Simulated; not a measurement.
## Hf$_{2}$S: band-structure calculation

System: Hf$_{2}$S (P6₃/mmc, 6 atoms in the cell).
Method: DFT r2SCAN, scalar-relativistic, plane waves, PAW, no spin polarisation.

The structure derives from a Materials Project entry. Figures and captions count atoms from 1; the log counts them from 0 in places.

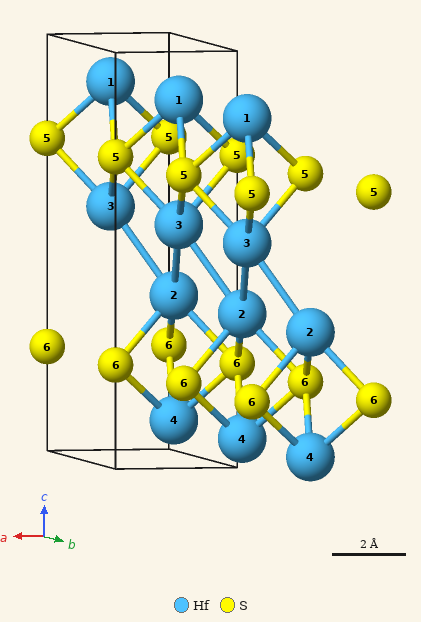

**Figure 1.** The structure as given in the input (ball-and-stick view of the cell of the calculation, repeated 1 × 3 × 1, seen at an oblique angle; atoms are numbered from 1 in the order of the input).

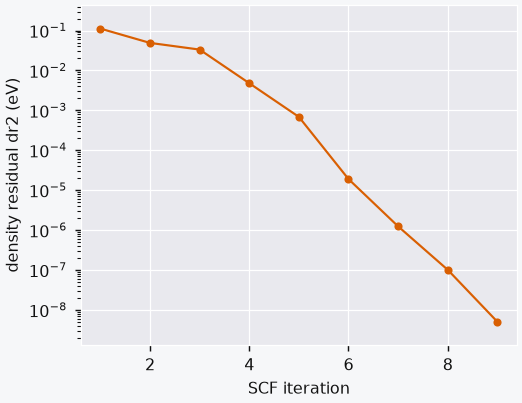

**Figure 2.** Convergence of the self-consistent field: density residual dr2 against the SCF iteration. The residual falls at every step.

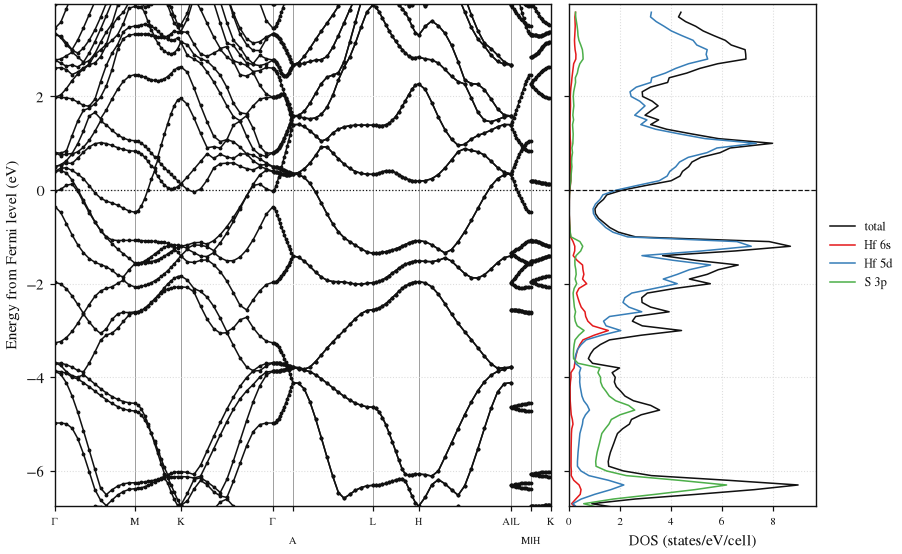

**Figure 3.** Band structure along Γ–M–K–Γ–A–L–H–A|L–M|H–K and density of states (projected on Löwdin-orthogonalised atomic shells), with energies from the Fermi level. Bands cross the Fermi level: a metal at this level of theory.

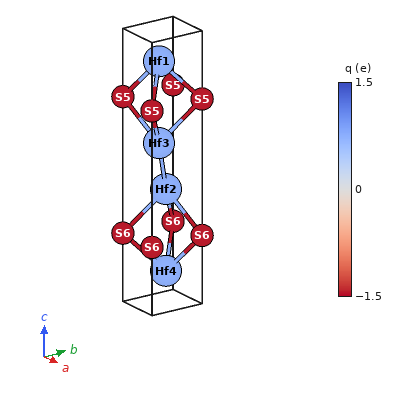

**Figure 4.** Bader charges, as the colour of each atom (ball-and-stick view of the cell of the calculation, seen slightly off an axis; atoms are numbered from 1 in the order of the input). By element: Hf +0.72 and S −1.43 e.

These pictures come from the run below.

**The input**
```yaml
crystal:
  lattice:
    - [3.3814293648, 0.0, 0.0]
    - [-1.6907146824, 2.928403731, 0.0]
    - [0.0, 0.0, 11.7409508167]
  atoms:
    - { symbol: Hf, position: [0.6666666667, 0.3333333333, 0.8997311427] }
    - { symbol: Hf, position: [0.3333333333, 0.6666666667, 0.3997311427] }
    - { symbol: Hf, position: [0.6666666667, 0.3333333333, 0.6002688573] }
    - { symbol: Hf, position: [0.3333333333, 0.6666666667, 0.1002688573] }
    - { symbol: S, position: [0.0, 0.0, 0.75] }
    - { symbol: S, position: [0.0, 0.0, 0.25] }
basis:
  ecutwfc: 500
kpoints:
  mp_grid: { grid: [12, 12, 4] }
  band_path:
    path:
      - [[0.0, 0.0, 0.0], [0.5, 0.0, 0.0], [0.33333333, 0.33333333, 0.0], [0.0, 0.0, 0.0], [0.0, 0.0, 0.5], [0.5, 0.0, 0.5], [0.33333333, 0.33333333, 0.5], [0.0, 0.0, 0.5]]
      - [[0.5, 0.0, 0.5], [0.5, 0.0, 0.0]]
      - [[0.33333333, 0.33333333, 0.5], [0.33333333, 0.33333333, 0.0]]
    npoints: 14
hamiltonian:
  xc: r2scan
scf:
  occupations: { method: gaussian, width: 0.1 }
  n_extra_bands: 15
output:
  forces: true
  stress: true
  eigenvalues: true
  populations: true
  dos: { projected: true, de: 0.02, nscf_kmesh: { grid: [18, 18, 6] } }
  bader: true
```

Command:
```bash
dft run input.yaml --threads 1 --pin off --max-ram 2560MiB --backend cpu --events-out ev --progress --plain --runs-dir out
```

**Output**
```
scf.n_extra_bands = 15 over 58 filled bands (N_el = 116.0): the run solves 73 bands
Engine: dft, x86_64-unknown-linux-gnu
Pseudopotentials: kind: paw
Pseudopotential: Hf, paw, valence charge 26, recommended cutoff 500 eV (meta_gga), Hf.paw
Pseudopotential: S, paw, valence charge 6, recommended cutoff 500 eV (meta_gga), S.paw
Functional definition: r2SCAN
  parameter k0 = 0.174
  parameter k1 = 0.065
  parameter a1 = 4.9479
  exchange = r2scan_x(k0 = k0, k1 = k1, a1 = a1)
  correlation = r2scan_c
Crystal: 6 atoms, lattice volume = 116.261 Å³
Basis set: ecut = 500 eV, 2935 PW (Γ), exchange–correlation on 100×100×360 points (64 copies of the dense FFT grid, shifted against one another)
Bands: 73, of which v1, the nominal top of the filled ones, is band 58 counted from 1 (57 counted from 0)
Symmetry: 24 space group operations
Space group: P63/mmc (ITA 194), of the structure as read, at distance tolerance 4.9e-5 Å
k-points: 57 of 576
Non-local potential: Hf, projectors of the file, l = 0: 3, l = 1: 2, l = 2: 2, l = 3: 3
Non-local potential: S, projectors of the file, l = 0: 2, l = 1: 2, l = 2: 2
PAW form: soft (Blöchl's): semilocal exchange-correlation on the pseudo side does not see the compensation charge
PAW frozen core: Hf, regenerated for the run's functional (the file was generated under x = pbe(κ = 0.804, μ = 0.2195149727645171), c = pbe(β = 0.06672455060314922))
PAW frozen core: S, regenerated for the run's functional (the file was generated under x = pbe(κ = 0.804, μ = 0.2195149727645171), c = pbe(β = 0.06672455060314922))
PAW one-centre angular grid: Hf, 974 points (default); XC on 160 Gauss nodes
PAW one-centre angular grid: S, 302 points (default); XC on 160 Gauss nodes
Initial density: superposition of atomic densities (neutral atoms: chi_scale 0, normalization atom), corrected by the library's trained network
Initial wavefunctions: pseudopotential atomic-orbital guess
Functional: x = r2scan, c = r2scan; τ floored in thin density (d = 2e-4 eV/Å³)
SCF iter   1: F=—  HF=-64750.815616 eV  |F-HF|=—  |Δ(HF+E_count)|=         —  Δρ=9.07e-3  dr2=1.12e-1  dr2_τ=1.14e-1  ethr=1.77e-3  ⟨swp⟩=5.1  Hψ=13630  notcnv=0  defer=28
preconditioner: auto → Kerker (q_TF=auto, 2.727 Å⁻¹)  [metal: Δε(μ)=0.008 eV  Ē_g=18.508 eV  σ=0.100 eV  W_gap=0.05  n_scr=52 (ndim 8)  ℏωp=35.8 eV  f_vac=0.000  D(μ)=2.73/eV (n_scr^D=6)]
SCF iter   2: F=—  HF=-64750.901833 eV  |F-HF|=—  |Δ(HF+E_count)|=   8.62e-2  Δρ=5.31e-3  dr2=4.91e-2  dr2_τ=4.23e-3  ethr=9.70e-5  ⟨swp⟩=2.0  Hψ=8482  notcnv=0  defer=467
SCF iter   3: F=—  HF=-64750.900507 eV  |F-HF|=—  |Δ(HF+E_count)|=   1.33e-3  Δρ=4.03e-3  dr2=3.34e-2  dr2_τ=6.97e-4  ethr=4.24e-5  ⟨swp⟩=2.0  Hψ=5290  notcnv=0  defer=467
SCF iter   4: F=—  HF=-64750.901376 eV  |F-HF|=—  |Δ(HF+E_count)|=   8.69e-4  Δρ=9.89e-4  dr2=4.80e-3  dr2_τ=9.39e-5  ethr=2.88e-5  ⟨swp⟩=2.0  Hψ=6088  notcnv=0  defer=467
SCF iter   5: F=—  HF=-64750.900984 eV  |F-HF|=—  |Δ(HF+E_count)|=   3.92e-4  Δρ=3.60e-4  dr2=6.87e-4  dr2_τ=6.86e-6  ethr=4.13e-6  ⟨swp⟩=2.0  Hψ=4355  notcnv=0  defer=467
SCF iter   6: F=—  HF=-64750.900914 eV  |F-HF|=—  |Δ(HF+E_count)|=   7.01e-5  Δρ=9.79e-5  dr2=1.90e-5  dr2_τ=3.60e-7  ethr=5.92e-7  ⟨swp⟩=2.0  Hψ=6090  notcnv=0  defer=467
SCF iter   7: F=—  HF=-64750.900936 eV  |F-HF|=—  |Δ(HF+E_count)|=   2.22e-5  Δρ=2.95e-5  dr2=1.24e-6  dr2_τ=2.60e-8  ethr=1.64e-8  ⟨swp⟩=2.0  Hψ=6780  notcnv=0  defer=467
SCF iter   8: F=—  HF=-64750.900937 eV  |F-HF|=—  |Δ(HF+E_count)|=   7.92e-7  Δρ=8.33e-6  dr2=1.01e-7  dr2_τ=4.25e-9  ethr=1.06e-9  ⟨swp⟩=2.0  Hψ=6955  notcnv=0  defer=467
SCF iter   9: F=-64750.900937 eV  HF=-64750.900937 eV  |F-HF|=1.34e-9  |Δ(HF+E_count)|=   4.86e-8  Δρ=2.29e-6  dr2=5.04e-9  dr2_τ=5.05e-10  ethr=8.62e-11  ⟨swp⟩=8.7  Hψ=18472  notcnv=0
SCF 1 converged in 9 iterations: F = -64750.900937 eV  dr2 = 5.04e-9
  greatest PAW one-centre occupation: 0.998 electrons in one spin orbital (limit 2), on the Hf atom at site 3 (counted from 0), in its partial waves of l = 3
NSCF: frozen V_eff on 129 k-points
NSCF: frozen V_eff on 148 k-points
SCF converged after 9 iterations
Free energy (F): -64750.900937 eV
Harris-Foulkes:  -64750.900937 eV  (|F-HF|=1.34e-9)
Internal energy: -64750.887468 eV  (E = F + TS)
E sigma→0 (E₀):  -64750.894202 eV
Entropy (-TS):   -0.013469 eV (-2.245 meV/atom)
Fermi energy:    18.470705 eV
--- Per-component energies (eV) ---
  E_band       = -6.058153
  E_kinetic    = 1912.236219
  E_local      = -22328.786092  (includes V_loc(G=0)·N_el)
  E_nonlocal   = -4939.688876
  E_hartree    = 10484.800529
  E_xc         = -1319.255910
  E_vxc        = -1364.406516  (∫ρ·V_xc dr)
  E_paw        = -29025.426191  (= ΣΔE_a)
  E_vpaw       = 5679.058280  (= ΣTr[D̂ρ^β])
  E_aug_tail   = -0.000002  (compensation charges beyond the density's cutoff)
  E_vtau       = 65.928373  (kinetic-family band-sum trace: ∫τ·v_τ [+ j·A + Jᵃ·Aᵃ] dr)
  E_ewald      = -19535.833699
  E_core_change = 1.066554  (= ΣΔE_core)
  E_smearing   = -0.013469  (= −TS)
  E_closure    = -0.000000  (closes the sum)
  Σ components = -64750.900937   (vs F -64750.900937, Δ=0.00e0)
--- Forces (eV/Å), atoms counted from 1 ---
  atom   1  Hf    -0.00000000     0.00000000     0.00034824
  atom   2  Hf    -0.00000000    -0.00000000     0.00034824
  atom   3  Hf    -0.00000000     0.00000000    -0.00034824
  atom   4  Hf    -0.00000000    -0.00000000    -0.00034824
  atom   5  S      0.00000000    -0.00000000     0.00000000
  atom   6  S      0.00000000     0.00000000     0.00000000
  max |Σ_I F_I| component: 4.63e-18 eV/Å
--- Stress (GPa, compression-positive) ---
        0.002597      -0.000000       0.000000
       -0.000000       0.002597       0.000000
        0.000000       0.000000      -0.000431
  P = ⅓ Tr σ = 0.0016 GPa (0.016 kbar)
--- Band table (eV; the first three rows and the last of 57) ---
  k-point 0: bands = ["-45.7365", "-45.7335", "-45.6871", "-45.6840", "-14.1222", "-14.0057", "-13.6589", "-13.5885", "-13.5885", "-13.5792", "-13.5792", "-13.5314", "-13.4869", "-13.4869", "-13.4773", "-13.4773", "2.1100", "2.2279", "5.8245", "5.8306", "5.8306", "5.8363", "5.8436", "5.8436", "5.8443", "5.8443", "5.8500", "5.8500", "5.8535", "5.8564", "5.8629", "5.8733", "5.8748", "5.8748", "5.8760", "5.8771", "5.8782", "5.8782", "5.8837", "5.8837", "5.8893", "5.8893", "5.9170", "5.9171", "5.9209", "5.9210", "10.0871", "11.0578", "13.4942", "14.6016", "14.6016", "14.7820", "14.7820", "15.2070", "16.5003", "18.1164", "18.4439", "18.8685", "18.8685", "18.9726", "18.9726", "19.2716", "19.2716", "20.4520", "20.4520", "21.0760", "21.2503", "21.2503", "21.8112", "21.8112", "21.9307", "22.4388", "22.4388"]
  k-point 1: bands = ["-45.7361", "-45.7339", "-45.6866", "-45.6844", "-14.1084", "-14.0275", "-13.6354", "-13.5873", "-13.5873", "-13.5807", "-13.5807", "-13.5468", "-13.4854", "-13.4854", "-13.4786", "-13.4786", "2.1268", "2.2102", "5.8256", "5.8319", "5.8319", "5.8336", "5.8404", "5.8404", "5.8457", "5.8457", "5.8492", "5.8492", "5.8543", "5.8576", "5.8627", "5.8706", "5.8771", "5.8771", "5.8772", "5.8783", "5.8789", "5.8789", "5.8833", "5.8833", "5.8877", "5.8877", "5.9170", "5.9171", "5.9209", "5.9210", "10.1968", "10.8642", "13.7677", "14.6265", "14.6265", "14.7539", "14.7539", "14.9392", "16.6730", "17.5945", "18.8121", "18.8121", "18.9112", "18.9112", "19.0663", "19.5253", "19.5253", "20.5159", "20.5159", "20.6282", "20.9351", "20.9351", "21.5866", "21.5866", "22.3676", "22.8237", "22.8237"]
  k-point 2: bands = ["-45.7350", "-45.7350", "-45.6855", "-45.6855", "-14.0717", "-14.0717", "-13.5874", "-13.5874", "-13.5841", "-13.5841", "-13.5841", "-13.5841", "-13.4819", "-13.4819", "-13.4819", "-13.4819", "2.1681", "2.1681", "5.8289", "5.8289", "5.8357", "5.8357", "5.8357", "5.8357", "5.8475", "5.8475", "5.8475", "5.8475", "5.8564", "5.8564", "5.8661", "5.8661", "5.8786", "5.8786", "5.8800", "5.8800", "5.8800", "5.8800", "5.8840", "5.8840", "5.8840", "5.8840", "5.9170", "5.9170", "5.9210", "5.9210", "10.4936", "10.4936", "14.3581", "14.3581", "14.6886", "14.6886", "14.6886", "14.6886", "17.0651", "17.0651", "18.8191", "18.8191", "18.8191", "18.8191", "19.8688", "19.8688", "20.0562", "20.0562", "20.0562", "20.0562", "21.1453", "21.1453", "21.1453", "21.1453", "23.0582", "23.0582", "23.2927"]
  k-point 56: bands = ["-45.6910", "-45.6910", "-45.6882", "-45.6882", "-13.9511", "-13.9511", "-13.9144", "-13.9144", "-13.8874", "-13.8874", "-13.6903", "-13.6903", "-13.6194", "-13.6194", "-13.5756", "-13.5756", "3.4064", "3.4064", "5.8406", "5.8406", "5.8504", "5.8504", "5.8513", "5.8513", "5.8539", "5.8539", "5.8611", "5.8611", "5.8634", "5.8634", "5.8682", "5.8682", "5.8699", "5.8699", "5.8744", "5.8744", "5.8827", "5.8827", "5.8843", "5.8843", "5.9042", "5.9042", "5.9044", "5.9044", "5.9247", "5.9247", "11.5594", "11.5594", "11.7171", "11.7171", "12.4025", "12.4025", "16.5152", "16.5152", "16.9554", "16.9554", "17.3921", "17.3921", "18.6625", "18.6625", "20.7405", "20.7405", "21.3115", "21.3115", "21.7797", "21.7797", "22.5418", "22.5418", "22.6984", "22.6984", "24.3887", "24.3887", "24.8043"]
--- Löwdin populations: 6 sites ---
  site symbol       q [e]
     0     Hf     25.7642
     1     Hf     25.7642
     2     Hf     25.7642
     3     Hf     25.7642
     4      S      6.2096
     5      S      6.2096
  spilling = 0.004517 (of n_electrons = 116.000000)
--- Bader charges: 6 sites ---
  site symbol  charge [e]  shift [e]
     0     Hf      0.7165     0.0002
     1     Hf      0.7165     0.0002
     2     Hf      0.7165     0.0002
     3     Hf      0.7165     0.0002
     4      S     -1.4330     0.0004
     5      S     -1.4330     0.0004
  estimated error of the sums over rays = 4.7e-4 e
```

**File bader_charges.tsv**
```
# site	symbol	x_ang	y_ang	z_ang	partial_charge_e	electrons	volume_ang3	relative_density_drop	shared_charge_e	partial_wave_shift_e
# quadrature_error_electrons = 4.7e-4
0	Hf	1.6907	0.9761	10.5637	0.71647	71.28353	19.03	-	0.71647	0.00021
1	Hf	0.0000	1.9523	4.6932	0.71652	71.28348	19.03	-	0.71652	0.00021
2	Hf	1.6907	0.9761	7.0477	0.71646	71.28354	19.03	-	0.71646	0.00021
3	Hf	0.0000	1.9523	1.1773	0.71650	71.28350	19.03	-	0.71650	0.00021
4	S	0.0000	0.0000	8.8057	-1.43297	17.43297	20.07	-	-1.43297	0.00041
5	S	0.0000	0.0000	2.9352	-1.43298	17.43298	20.07	-	-1.43298	0.00041
```

**File populations.tsv**
```
# site	symbol	l	j	q
# orbitals = lowdin
# n_electrons = 116.000000
# spilling = 0.004517
0	Hf	0_5S	-	1.966595
0	Hf	0_6S	-	0.742418
0	Hf	1_5P	-	5.986739
0	Hf	2_5D	-	3.072602
0	Hf	3_4F	-	13.995864
1	Hf	0_5S	-	1.966595
1	Hf	0_6S	-	0.742418
1	Hf	1_5P	-	5.986739
1	Hf	2_5D	-	3.072602
1	Hf	3_4F	-	13.995864
2	Hf	0_5S	-	1.966595
2	Hf	0_6S	-	0.742418
2	Hf	1_5P	-	5.986739
2	Hf	2_5D	-	3.072602
2	Hf	3_4F	-	13.995864
3	Hf	0_5S	-	1.966595
3	Hf	0_6S	-	0.742418
3	Hf	1_5P	-	5.986739
3	Hf	2_5D	-	3.072602
3	Hf	3_4F	-	13.995864
4	S	0_3S	-	1.592711
4	S	1_3P	-	4.616866
5	S	0_3S	-	1.592711
5	S	1_3P	-	4.616866
```

**Summary**

| quantity | value |
| --- | --- |
| outcome | converged |
| space group (tolerance 0.01 Å) | P6₃/mmc (194) |
| electrons treated | 116 |
| free energy | −64750.9009 eV |
| Fermi energy | 18.471 eV |
| gap on the k-point mesh | none (metallic) |
| pressure | 0.00 GPa |
| largest force (length of the vector) | under 0.001 eV/Å |
| hardware | 1 thread of Intel Xeon @ 2.70GHz, 189 GiB of memory available, shared host |
| wall time | 3.9 min |
| peak memory | 1.3 GiB |

**Notes**

Spin–orbit coupling is left out, which matters for Hf.
